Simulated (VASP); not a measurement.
# Energy of ZnO along an even scaling of the cell

System: ZnO (F-43m, 2 atoms in the cell).
Method: Kohn-Sham DFT of a periodic cell, PBE, VASP PAW PBE potentials, recommended, no spin polarisation (VASP 6.6.1).

The 7 runs differ only in the geometry, by an even scaling of the cell at fixed fractional positions. The structure derives from an entry of the Crystallography Open Database.

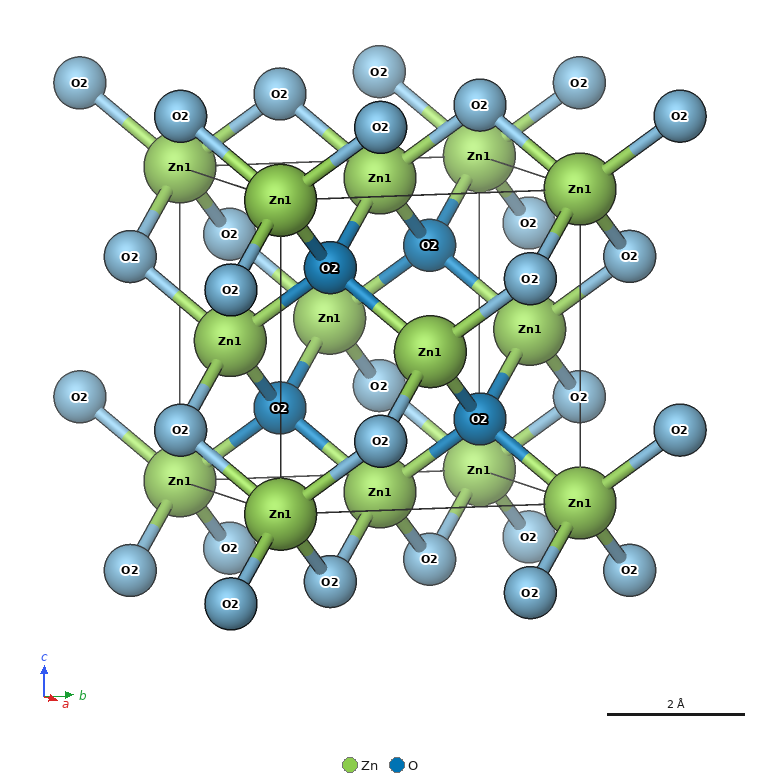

Figure 1. The structure of run 4 (ball-and-stick view of the cell 4 times as large as that of the calculation, set on its symmetry axes, seen slightly off an axis; neighbours outside the cell are drawn fainter; atoms are numbered from 1 in the order of the input).

## INCAR of run 4
```
SYSTEM = ZnO
PREC = Accurate
ENCUT = 520
EDIFF = 1E-7
ISMEAR = -1
SIGMA = 0.05
LREAL = .FALSE.
LASPH = .TRUE.
NELM = 80
ALGO = Normal
ISIF = 2
LWAVE = .FALSE.
LCHARG = .TRUE.
GGA = PE
LELF = .TRUE.
LVHAR = .TRUE.
NBANDS = 16
```

## KPOINTS of run 4
```
regular mesh
0
G
  10 10 10
  0 0 0
```

## POSCAR of run 4
```
ZnO
1.0
    0.0000000000      2.3145000000      2.3145000000
    2.3145000000      0.0000000000      2.3145000000
    2.3145000000      2.3145000000      0.0000000000
Zn O
1 1
Direct
    0.0000000000      0.0000000000      0.0000000000
    0.7500000000      0.7500000000      0.7500000000
```

Command:
```bash
cat potpaw_PBE.64/Zn/POTCAR potpaw_PBE.64/O/POTCAR > POTCAR
mpirun -np 1 vasp_std > vasp.out
```

Run 3 has the same physical settings and fractional positions; its lattice vectors (Å) are:
```
   0.000000    2.298966    2.298966
   2.298966    0.000000    2.298966
   2.298966    2.298966    0.000000
```

## Results, with one run withheld

```csv
run,volume per atom (Å³),"free energy per atom, from the lowest run given (meV)",pressure (GPa),gap on the mesh (eV)
1,11.655,20.66,9.14,0.70
2,11.903,8.96,5.74,0.67
3,12.151,?,?,?
4,12.399,0.00,−0.03,0.62
5,12.647,1.76,−2.47,0.59
6,12.895,7.08,−4.65,0.56
7,13.142,15.62,−6.61,0.53
```

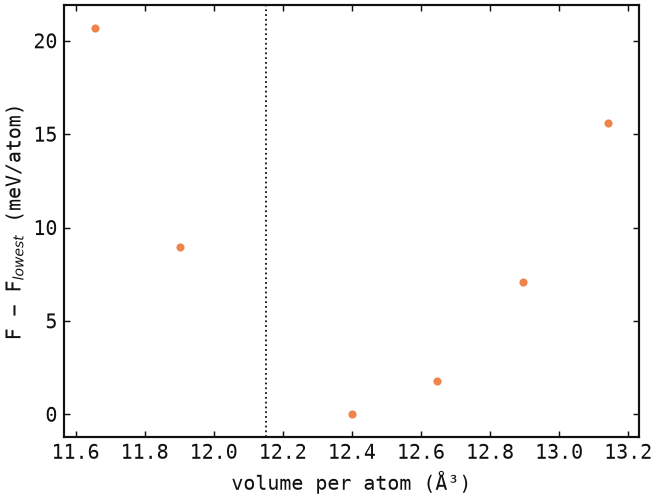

Figure 2. Free energy per atom of the runs given; the dotted line marks run 3.

Estimate the energy of run 3 from the others.

A cubic polynomial in V^(−2/3) (the Birch–Murnaghan form), fitted to the 6 runs given, misses them by at most 0.01 meV per atom. With x = V^(−2/3) − 0.18644 Å⁻², it reads F = −0.00021033 − 77.323 x + 3.2192e+05 x² + 3.8269e+05 x³ (meV per atom). At run 3 it gives 2.25 meV per atom, and the run itself gives 2.23. The slope of the fit gives a pressure −dF/dV of 2.84 GPa there, and the run prints 2.69 GPa. The two needn't agree exactly: the fit is approximate, and the printed stress carries an error of its own. The fit has its minimum at 12.410 Å³ per atom, where V d²F/dV² gives 129 GPa: the bulk modulus at this level, since symmetry fixes the shape and the positions. The gap on the mesh goes, without turning, from 0.70 eV in run 1 to 0.53 eV in run 7; run 3 has 0.64 eV. These are gaps of this functional on this mesh, which can miss the band edges; they aren't the measured gap.

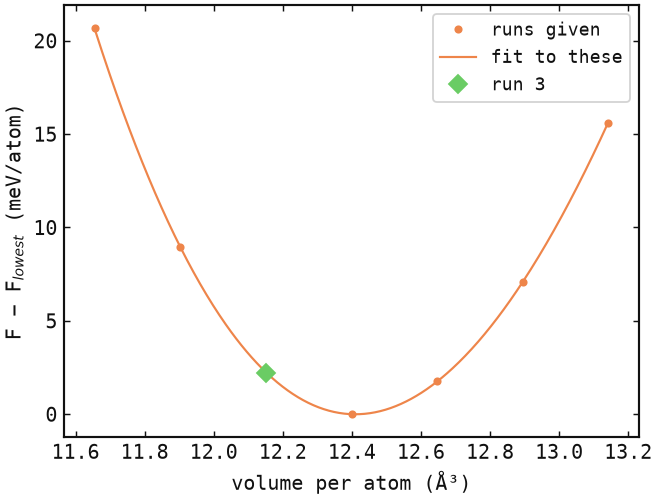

Figure 3. The fit and the withheld run.

## OSZICAR and lines of OUTCAR (run 3)
```
N       E                     dE             d eps       ncg     rms          rms(c)
DAV:   1     0.972393038689E+02    0.97239E+02   -0.95391E+03  1544   0.162E+03
DAV:   2    -0.504371787891E+01   -0.10228E+03   -0.93279E+02  1688   0.297E+02
DAV:   3    -0.105148672519E+02   -0.54711E+01   -0.54503E+01  1752   0.702E+01
DAV:   4    -0.105435368465E+02   -0.28670E-01   -0.28668E-01  1824   0.517E+00
DAV:   5    -0.105436509350E+02   -0.11409E-03   -0.11409E-03  1784   0.297E-01    0.101E+01
DAV:   6    -0.890825358466E+01    0.16354E+01   -0.30637E+00  2264   0.505E+01    0.630E+00
DAV:   7    -0.892846145678E+01   -0.20208E-01   -0.77890E-01  1720   0.126E+01    0.366E+00
DAV:   8    -0.891927977549E+01    0.91817E-02   -0.11864E-01  1624   0.311E+00    0.697E-01
DAV:   9    -0.891234971328E+01    0.69301E-02   -0.12887E-02  2184   0.219E+00    0.136E-01
DAV:  10    -0.891261758476E+01   -0.26787E-03   -0.34065E-03  1560   0.448E-01    0.599E-02
DAV:  11    -0.891269291936E+01   -0.75335E-04   -0.74067E-05  1720   0.107E-01    0.123E-02
DAV:  12    -0.891269606660E+01   -0.31472E-05   -0.61384E-06  1824   0.318E-02    0.113E-02
DAV:  13    -0.891269499072E+01    0.10759E-05   -0.31458E-06  1824   0.226E-02    0.152E-03
DAV:  14    -0.891269488540E+01    0.10533E-06   -0.30939E-07  1792   0.578E-03    0.352E-04
DAV:  15    -0.891269485991E+01    0.25488E-07   -0.53172E-09   800   0.151E-03
   1 F= -.89126949E+01 E0= -.89126911E+01  d E =-.750236E-05
[... from OUTCAR:]
  free energy    TOTEN  =        -8.91269486 eV
  energy without entropy =       -8.91268736  energy(sigma->0) =       -8.91269111
 E-fermi :   1.3917     XC(G=0): -10.8098     alpha+bet : -7.7401
  free  energy   TOTEN  =        -8.9126948599 eV
  energy  without entropy=       -8.9126873576  energy(sigma->0) =       -8.91269111
```

Wall times with 2 atoms in the input: PBE single point, 7.5 s; PBE equation of state (6 runs), 8.7 to 16 s each. They ran on one MPI rank of Intel Xeon Platinum 8559C (Emerald Rapids). Each time covers all that its run computed. The hosts were shared with other jobs, which can slow a run.
